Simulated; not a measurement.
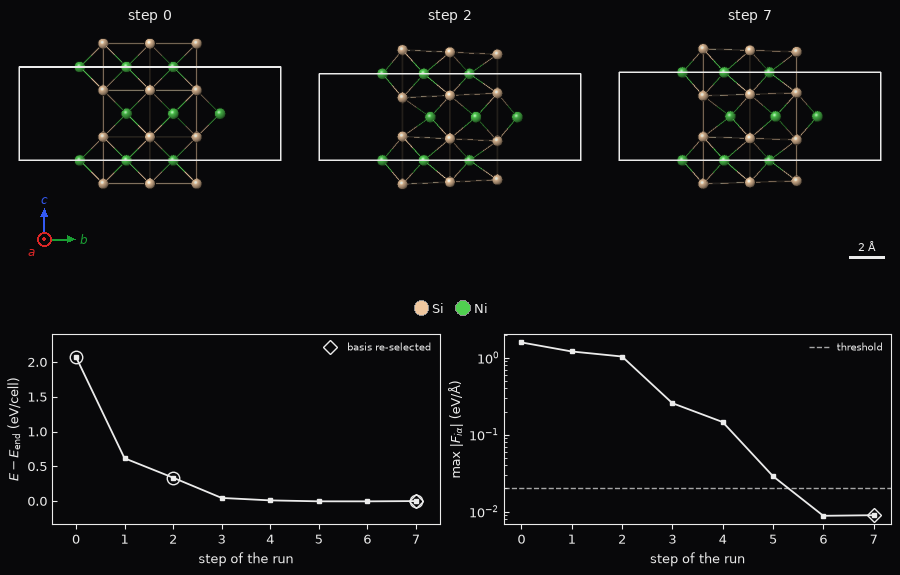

Frames of a relaxation of a wire of composition Si$_{2}$Ni, marked on the history of the run. A ball-and-stick model of the cell of the calculation, with the vacuum cut short, seen along the a axis.

Case: wire along [0 0 1], 24 atoms a period.

Computed with DFT PBEsol, scalar-relativistic, plane waves, PAW. Settings: plane-wave cutoff 420 eV; k-point mesh 1 × 1 × 10; occupations gaussian; smearing width 0.05 eV; no spin polarisation; cell relaxed at fixed a, b, alpha, beta, gamma; force threshold 0.02 eV/Å; at most 45 steps.

### Describe the path.

Over 6 accepted moves (7 points after the start) the energy falls by 2.075 eV per cell of the calculation. Largest force component: 1.6 eV/Å at the start, 0.009 eV/Å at the end. At 1 point the geometry stayed and the basis and grid were re-selected for the new cell (energy shift of 4.0 meV per cell of the calculation at most each time). The largest moves relative to the structure's centre, 0.22 Å, are those of Ni atoms. By element the largest moves are Ni 0.22 Å, Si 0.13 Å. Along the periodic axis the drawn cell goes c 5.391 → 5.078 Å (−5.8 %). Some distances before and after: Si–Si 2.696 → 2.371 Å, Si–Si 2.696 → 2.957 Å, Si–Si 2.696 → 2.478 Å, Si–Si 2.696 → 2.539 Å. Among the angles between lasting bonds that change: Si–Ni–Si 109.5° → 100.4°, Si–Ni–Si 180.0° → 172.9°, Si–Ni–Si 109.5° → 115.2°. Energy changes below include the shifts from bases selected anew. From step 0 to 2: Ni atoms move most (0.22 Å), energy −1.738 eV per cell of the calculation. From step 2 to 7: Si atoms move most (0.07 Å), energy −0.337 eV per cell of the calculation.

```json
{"step": "0", "E − E(0), meV/atom": "0.00", "largest force component, eV/Å": "1.5888", "note": ""}
{"step": "1", "E − E(0), meV/atom": "-60.78", "largest force component, eV/Å": "1.2114", "note": ""}
{"step": "2", "E − E(0), meV/atom": "-72.42", "largest force component, eV/Å": "1.0418", "note": ""}
{"step": "3", "E − E(0), meV/atom": "-84.57", "largest force component, eV/Å": "0.2575", "note": ""}
{"step": "4", "E − E(0), meV/atom": "-86.04", "largest force component, eV/Å": "0.1463", "note": ""}
{"step": "5", "E − E(0), meV/atom": "-86.61", "largest force component, eV/Å": "0.0289", "note": ""}
{"step": "6", "E − E(0), meV/atom": "-86.62", "largest force component, eV/Å": "0.0088", "note": ""}
{"step": "7", "E − E(0), meV/atom": "-86.45", "largest force component, eV/Å": "0.0090", "note": "same geometry, new basis"}
```

Run time: the PBEsol cell relaxation behind this (24 atoms in its input) took 11 min of wall time on 4 threads of AMD EPYC 7R43 (Zen 3), with a peak memory of 4.9 GiB. Command: `dft run input.yaml --threads 4 --pin off --max-ram 11264MiB --backend cpu --events-out ev --progress --plain --runs-dir out`. The host was shared, so the time is rough. The program was a development build.
